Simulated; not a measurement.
System: AlCu₃, space group Pm-3m (No. 221).

Starting cell:
```xyz
4
Lattice="3.6418 0.0000 0.0000 0.0000 3.6418 0.0000 0.0000 0.0000 3.6418" Properties=species:S:1:pos:R:3 pbc="T T T"
Al    0.0000    0.0000    0.0000
Cu    1.8209    1.8209    0.0000
Cu    1.8209    0.0000    1.8209
Cu    0.0000    1.8209    1.8209
```

Computed with an electronic-structure code: one atom of a crystal moved along a line, all else fixed, by plane-wave density functional theory with PAW datasets, free energies less that of the undisturbed cell; scalar-relativistic. Level: r2SCAN, no spin polarisation.

wave cutoff 500 eV; k mesh 14×14×14; occupations Gaussian; smearing width 0.15 eV; k shift (0, 0, 0) (mesh steps); start relaxed; moved atom 1; direction (−1, 0, 0) (Cartesian unit vector).

What does the calculation give for the energy change against displacement? The displacement takes the values −0.300, −0.150, 0.000, 0.225 Å.

The energy rises on both sides of the starting structure, which is therefore the lowest of these points. The energy change is 0.3416 eV/cell at displacement −0.300 Å and 0.1904 eV/cell at 0.225 Å; the lowest computed point is at displacement 0.000 Å (0.0000 eV/cell).

| displacement (Å) | energy change (eV/cell) |
| --- | --- |
| −0.300 | 0.3416 |
| −0.150 | 0.0840 |
| 0.000 | 0.0000 |
| 0.225 | 0.1904 |

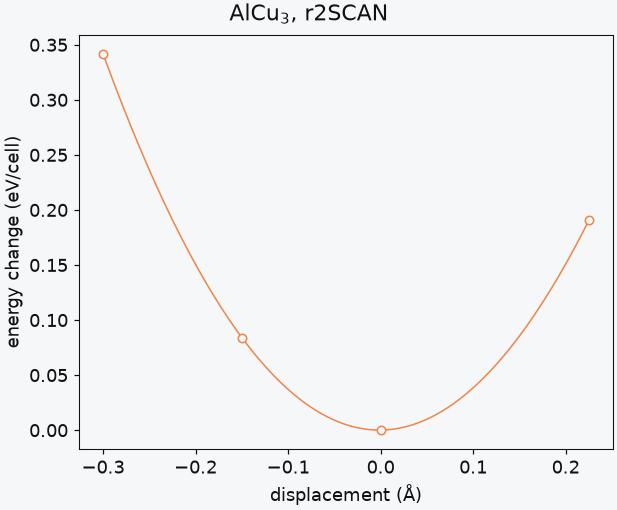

Timing: 4 of the runs behind this (r2SCAN single point; inputs of 4 atoms) took 26 s to 2.2 min of wall time each, on one thread of Arm Neoverse V2. Launch command: `dft run input.yaml --threads 1 --pin off --max-ram 2560MiB --backend cpu --events-out ev --progress --plain --runs-dir out`. The hosts were shared, and the program was a development build.
